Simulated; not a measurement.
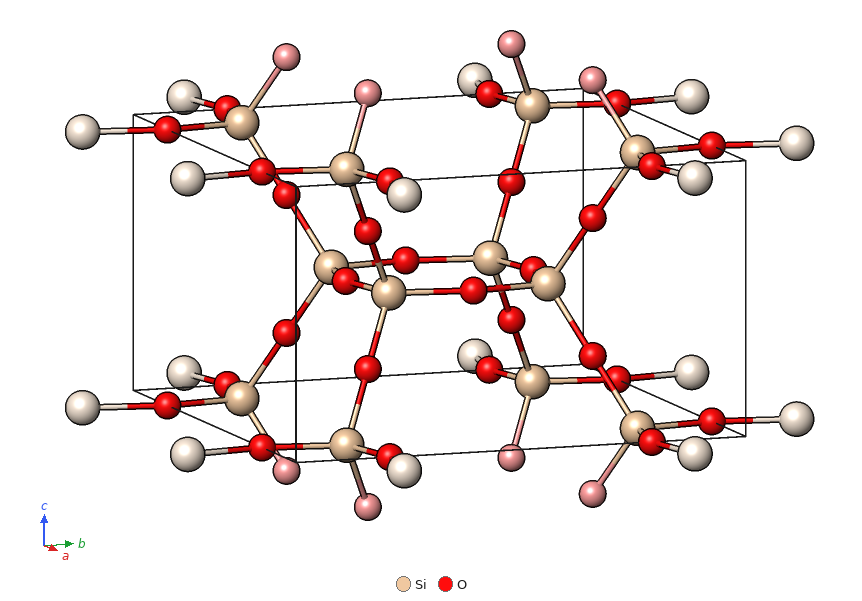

Shown here is a ball-and-stick view of the crystal, taken slightly off an axis. The lines enclose the conventional unit cell; boundary atoms appear with their images. Bonds that leave the box are completed with the atoms at their other ends, in fainter colours.

SiO₂, space group I4/mmm (No. 139), a = 9.04 Å, b = 9.04 Å, c = 5.28 Å, α = 90.00°, β = 90.00°, γ = 90.00°.

Method used: DFT PBE, scalar-relativistic, plane waves, PAW. It ran with 420 eV cutoff, k-points about 0.23 Å⁻¹ apart, Gaussian smearing of 0.02 eV, no spin polarisation.

### Metal or not?

An insulator at this level, with a gap of 5.33 eV.

### Which way would the volume go on relaxing?

The computed pressure is -1.0 GPa (stretched: it would shrink).

The structure was taken from a structure listed in the Materials Project. Earlier steps of the study, as a rule a relaxation of our own, may have changed the cell and positions, so they can lie some per cent off the listed ones. A calculation with the program used it as input.

Time and hardware: the run behind this (12 atoms in its input, 3 SCF iterations) took 19 s (wall time) on 2 threads of Intel Xeon at 2.6 GHz (Ice Lake), with a peak memory of 0.61 GiB. The host was shared, and the program was a development build.
